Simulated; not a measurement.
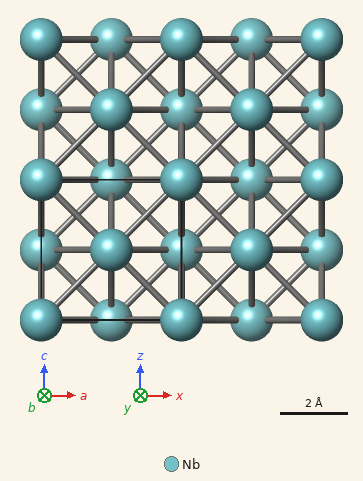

Energy scan for solid Nb (Fm-3m), in which the cell is strained equally along x and y and separately along z, with the atoms kept at their fractional coordinates. x, y and z are the Cartesian axes of the input. The picture shows the reference cell. The picture is a ball-and-stick view of the conventional cell (4 times the calculation's cell), repeated 2 × 2 × 2 with one cell outlined, seen along the b axis. Lengths and directions refer to the drawn axes.

Level of theory: DFT r2SCAN, scalar-relativistic, plane waves, PAW. Set-up: plane-wave cutoff 500 eV; k-point mesh 20 × 20 × 20; occupations gaussian; smearing width 0.15 eV; no spin polarisation. Energies (free energies at the smearing named) are counted from the cell as listed in its source, which wasn't relaxed.

Input
```yaml
crystal:
  lattice:
    - [0.0, 2.115, 2.115]
    - [2.115, 0.0, 2.115]
    - [2.115, 2.115, 0.0]
  atoms:
    - { symbol: Nb, position: [0.0, 0.0, 0.0] }
basis:
  ecutwfc: 500
kpoints:
  mp_grid: { grid: [20, 20, 20] }
hamiltonian:
  xc: r2scan
scf:
  occupations: { method: gaussian, width: 0.15 }
output:
  forces: true
  stress: true
  eigenvalues: true
```

Run as
```bash
dft run input.yaml --threads 1 --pin off --max-ram 2560MiB --backend cpu --events-out ev --progress --plain --runs-dir out
```

Q: What energies does the calculation give on a grid with rows −0.080, −0.040, 0.000, 0.040, 0.080 and columns −0.080, −0.040, 0.000, 0.040, 0.080 (strain along x and y; strain along z)?

A: Rows: strain along x and y; columns: strain along z; values in meV/atom.

```
        −0.080  −0.040  0.000  0.040  0.080
−0.080     620     383    169      0   −115
−0.040     218     124     27    −53   −101
 0.000     −29     −13      0     10     31
 0.040    −122     −32     63    153    241
 0.080     −85      56    208    360    506
```

In pairs of (strain along x and y; strain along z): the lowest computed point lies at (0.040, −0.080) (−122 meV/atom), the highest at (−0.080, −0.080) (620 meV/atom). It lies on the edge of the grid, so the true minimum may be outside the range scanned. The pressure runs from −26.1 GPa at (0.080, 0.080) to 59.7 GPa at (−0.080, −0.080).

Timing: 25 of the runs behind this (r2SCAN single point) needed 5.9 to 25 s of wall time each (median 17 s), on one thread of Arm Neoverse V1 or Arm Neoverse V2. The hosts were shared, so the times are rough. The program was a development build.
